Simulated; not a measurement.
The structure in question:

```
CELL_PARAMETERS angstrom
-4.89664 0.00000 0.00000
-0.00172 0.00000 -8.80497
0.00000 -8.13217 0.00000
ATOMIC_POSITIONS crystal
Si 0.59720 0.83624 0.56279
Si 0.40297 0.83641 0.93721
O 0.80199 0.50022 0.99990
O 0.84893 0.71947 0.55206
O 0.50013 0.84609 0.75001
Si 0.90297 0.33641 0.93721
Si 0.90297 0.66393 0.06279
O 0.34893 0.78047 0.44802
O 0.69818 0.99996 0.49990
O 0.65124 0.78070 0.05206
O 0.84893 0.28047 0.44802
O 0.15125 0.71970 0.94802
Si 0.09720 0.33624 0.56279
O 0.65125 0.21970 0.94802
O 0.30199 0.00022 0.99990
O 0.34893 0.21947 0.55206
O 0.00013 0.34609 0.75001
Si 0.09720 0.66376 0.43721
O 0.00004 0.65408 0.25001
Si 0.40297 0.16393 0.06279
Si 0.59720 0.16376 0.43721
O 0.19818 0.49996 0.49990
O 0.15124 0.28070 0.05206
O 0.50004 0.15408 0.25001
```

Q: Say what kind of structure these coordinates give.

A: The stoichiometry is SiO₂. Within 0.01 Å the space group is C222_1 (No. 20), base-centred orthorhombic. It has 24 atoms to the cell (8 Si, 16 O). The polyhedra are SiO4 tetrahedra; they share corners. Si bonds to four O in a tetrahedral arrangement at 1.60 to 1.61 Å. O is linked to two Si at 1.60 to 1.61 Å. The bonds build a three-dimensional framework.

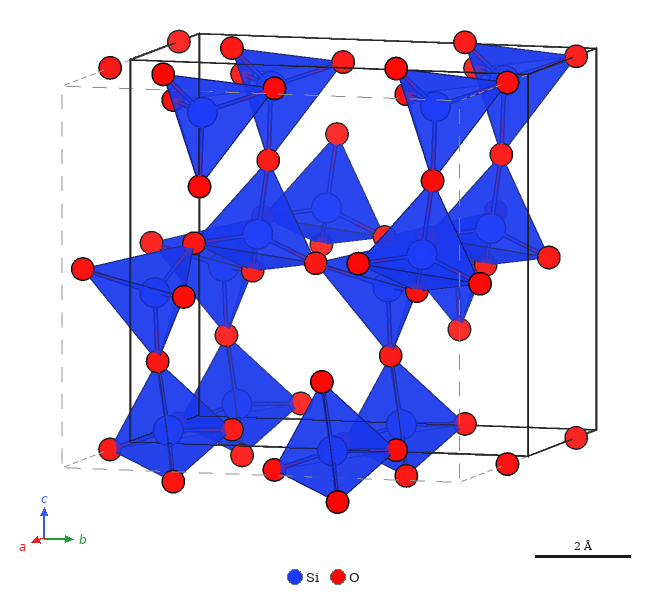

The crystal in a polyhedral representation, seen slightly off an axis. Shown are 2×1×1 repeats of the drawn cell (a repeat of the simulation cell), one of them outlined in solid lines. A few atoms beyond the faces are included.

The model was built from a structure listed in the Materials Project. Earlier steps of the study, as a rule a relaxation of our own, may have changed the cell and positions, so they can lie some per cent off the listed ones. It went into a calculation with the program.

Timing: a run of the calculation behind this (12 atoms in its input, 3 SCF iterations) took 1.7 min on 2 threads of Arm Neoverse V1, with a peak memory of 0.52 GiB. Launch command: `dft run input.yaml --threads 2 --pin off --max-ram 5120MiB --backend cpu --events-out ev --progress --plain --runs-dir out`. The host was shared with other jobs. The program was a development build.
